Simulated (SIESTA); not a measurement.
## A series of single points on Au

System: Au (Cmcm, 2 atoms in the cell).
Method: Kohn-Sham DFT of a periodic cell, PBEsol, PseudoDojo 0.4 standard, converted to PSML, no spin polarisation (SIESTA 5.4.2).

The 7 runs differ only in the geometry, by an even scaling of the cell at fixed fractional positions. The structure derives from a Materials Project entry.

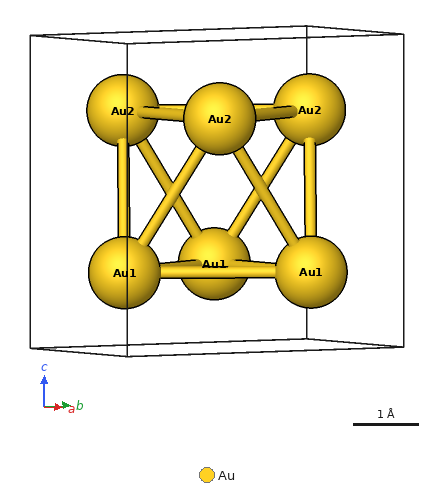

Figure 1. The structure of run 4 (ball-and-stick view of the cell 2 times as large as that of the calculation, set on its symmetry axes, seen at an oblique angle; atoms are numbered from 1 in the order of the input).

### Input of run 4
```
SystemName                      Au
SystemLabel                     Au
NumberOfSpecies                 1
NumberOfAtoms                   2
%block ChemicalSpeciesLabel
  1  79 Au
%endblock ChemicalSpeciesLabel

LatticeConstant                 1.0 Ang
%block LatticeVectors
     1.4113099650    -2.5559330250     0.0000000000
     1.4113099650     2.5559330250     0.0000000000
     0.0000000000     0.0000000000     4.8931696100
%endblock LatticeVectors
AtomicCoordinatesFormat         Fractional
%block AtomicCoordinatesAndAtomicSpecies
     0.3346720300     0.6653279700     0.2500000000  1  Au
     0.6653279700     0.3346720300     0.7500000000  1  Au
%endblock AtomicCoordinatesAndAtomicSpecies

%block kgrid.MonkhorstPack
   11   0   0  0.0
    0  11   0  0.0
    0   0   6  0.0
%endblock kgrid.MonkhorstPack
XC.Functional                   GGA
XC.Authors                      PBEsol
PAO.BasisSize                   DZP
PAO.EnergyShift                 0.003 Ry
Mesh.Cutoff                     800 Ry
OccupationFunction              FD
ElectronicTemperature           0.05 eV
MaxSCFIterations                120
SCF.MustConverge                false
SCF.Mixer.Method                Pulay
SCF.Mixer.Weight                0.25
SCF.Mixer.History               8
SCF.DM.Tolerance                5.0e-05
SCF.H.Tolerance                 1.0e-03 eV
WriteForces                     true
Charge.Mulliken                 end
%block PAO.Basis
  Au 5
  n=5 0 2
    2.662 0.000
  n=6 0 2
    6.968 0.000
  n=5 1 2
    3.170 0.000
  n=6 1 1
    6.968
  n=5 2 2
    5.436 0.000
%endblock PAO.Basis
```

Command:
```bash
siesta Au.fdf > Au.out 2>&1
```

Run 5 differs from it as follows:
```diff
-     1.4113099650    -2.5559330250     0.0000000000
-     1.4113099650     2.5559330250     0.0000000000
-     0.0000000000     0.0000000000     4.8931696100
+     1.4206566610    -2.5728602271     0.0000000000
+     1.4206566610     2.5728602271     0.0000000000
+     0.0000000000     0.0000000000     4.9255756512
```

### Results, with one run withheld

```tsv
run	volume per atom (Å³)	free energy per atom, from the lowest run given (meV)	pressure (GPa)
1	16.592	13.09	6.96
2	16.945	2.32	2.91
3	17.298	0.00	−0.72
4	17.651	5.20	−3.90
5	18.004	?	?
6	18.357	34.12	−9.06
7	18.710	56.50	−11.18
```

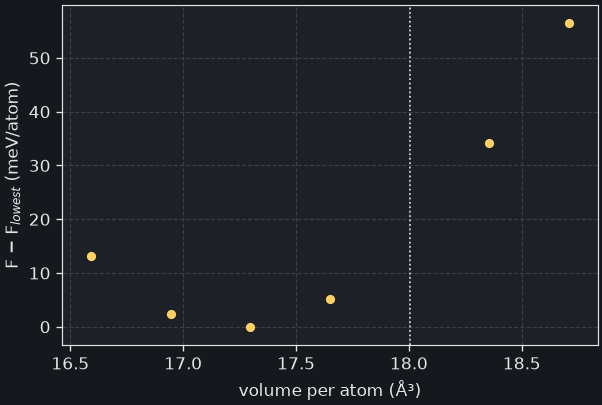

Figure 2. Free energy per atom of the runs given; the dotted line marks run 5.

Fit the runs given and predict run 5.

A cubic polynomial in V^(−2/3) (the Birch–Murnaghan form), fitted to the 6 runs given, misses them by at most 0.04 meV per atom. With x = V^(−2/3) − 0.14799 Å⁻², it reads F = 3.2783 − 3491.6 x + 8.834e+05 x² + 4.2529e+06 x³ (meV per atom). At run 5 it gives 16.80 meV per atom, and the run itself gives 16.84. The slope of the fit gives a pressure −dF/dV of −6.64 GPa there, and the run prints −6.60 GPa. The fit has its minimum at 17.224 Å³ per atom, where V d²F/dV² gives 169 GPa. Cell shape and fractional positions are held, so this is the stiffness under even scaling; the relaxed bulk modulus wasn't computed.

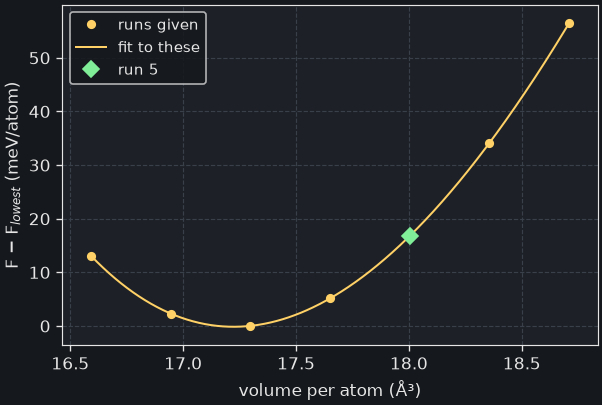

Figure 3. The fit and the withheld run.

### Some lines of the output (run 5)
```
[...]
outcell: Cell volume (Ang**3)        :     36.0074
stepf: Fermi-Dirac step function
siesta: Etot    =     -8018.831547
siesta: FreeEng =     -8018.840396
        iscf     Eharris(eV)        E_KS(eV)     FreeEng(eV)     dDmax    Ef(eV) dHmax(eV)
siesta: E_KS(eV) =            -8022.1333
siesta: E_KS - E_eggbox =     -8022.1333
siesta: Etot    =     -8022.133344
siesta: FreeEng =     -8022.140562
siesta:         Fermi =      -2.834437
siesta: Cell volume =         36.007446 Ang**3
    Orbital volume contribution        =           1.611186 eV
```

Notes: Points of doubt noted for this run: mulliken charges of long orbitals. Spin–orbit coupling is left out, which matters for Au. With a small basis of atomic orbitals these values can differ much from converged plane-wave results.

Time and hardware: 7 timed runs behind this (PBEsol single point; inputs of 2 atoms) took 45 to 48 s of wall time each (median 47 s), on one thread of Intel Xeon Platinum 8259CL (Skylake/Cascade Lake). The hosts were shared with other jobs.
